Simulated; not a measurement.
System: zincblende ZnSe, space group F-43m (No. 216), 2 atoms in the primitive cell, in a cell relaxed beforehand; cubic a = 5.633 Å. Here all lengths are changed by ±0.5 %, and the atoms are carried along without relaxing. PBEsol, built-in PAW set, spin-orbit coupling, no magnetisation, 8×8×8 k mesh, 420 eV cutoff, fixed occupations.

Unstrained, the conduction levels that are followed lie 1.11 eV (Γ), 2.35 eV (L) and 2.68 eV (X) above the valence top at Γ.

### How will the band edges respond?

For each 1 % of strain: −119 meV at Γ, −50 meV at L and +71 meV at X. Over dlnV = 3 % that gives deformation potentials of −4.0 eV at Γ, −1.7 eV at L and +2.4 eV at X, against the valence top.

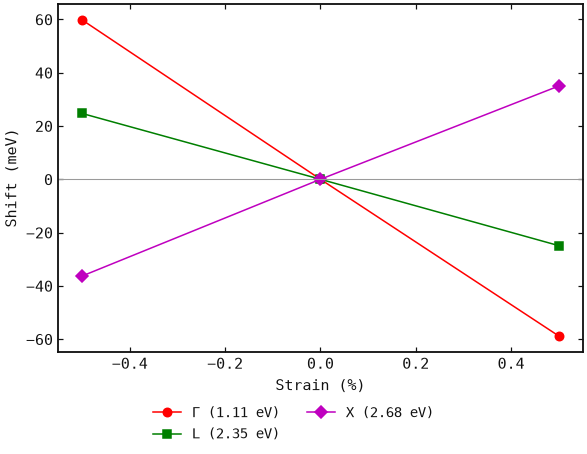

Shifts of the lowest conduction level at the points named, against the centre of the valence top at Γ (unstrained energies in the legend).

The PAW data sets were made with another functional. LDA, GGA and most meta-GGA functionals understate gaps.

Time and hardware: 3 timed runs behind this (inputs of 2 atoms) needed 16 to 17 s of wall time each, on one thread of Arm Neoverse V2. The hosts were shared, so the times are rough. The program was a development build.
